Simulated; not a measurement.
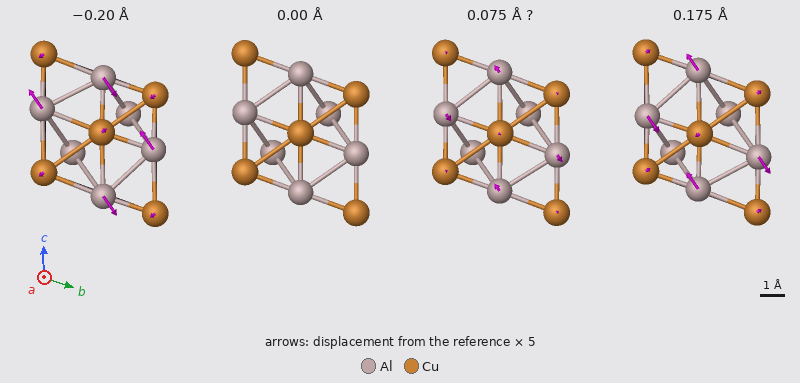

Energy scan for a crystal of Al2Cu (P4/mmm), in which a normal mode of wave vector (0, 1/2, 1/2) of the primitive cell, folded into a doubled cell, is frozen in with the cell fixed, the amplitude being the largest displacement of an atom. A ball-and-stick model of the cell of the calculation, repeated 2 × 1 × 1 with one cell outlined, seen along the a axis. Purple arrows: displacements from the reference.

These are results of an electronic-structure code, DFT r2SCAN, scalar-relativistic, plane waves, PAW, not measurements. Settings: plane-wave cutoff 500 eV; k-point mesh 12 × 10 × 10; occupations gaussian; smearing width 0.15 eV; no spin polarisation. Energies (free energies at the smearing named) are counted from the relaxed crystal.

```tsv
largest displacement (Å)	ΔE (meV/cell)
−0.200	614
−0.100	150
0.000	0
0.025	9
0.050	37
0.075	?
0.125	235
0.150	341
0.175	467
```

### One row is withheld. What is its energy?

A straight line between the two neighbours gives 103 meV/cell. A cubic through the four nearest rows (0.025, 0.050, 0.125, 0.150) gives, with Lagrange weights, (−0.3000)(9) + (1.0000)(37) + (0.5000)(235) + (−0.2000)(341) = 84 meV/cell. The calculation gives 84 meV/cell, so the cubic is right to the digits shown and the straight line 19 meV/cell too high, as the curve bends upwards here.

The whole profile:

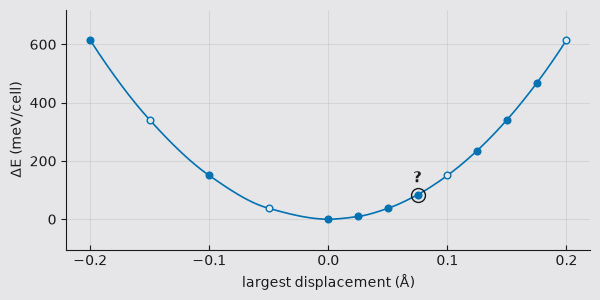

Wall-clock times, where recorded: r2SCAN single point (9 runs, 6 atoms), 12 to 15 s each; r2SCAN phonon run, 2.6 min. They ran on 2 threads of AMD EPYC 9R45 (Zen 5). Launch command: `dft run input.yaml --threads 2 --pin off --max-ram 5120MiB --backend cpu --events-out ev --progress --plain --runs-dir out`. The times give a sense of scale, and aren't a controlled comparison. The hosts were shared with other jobs. The program was a development build.
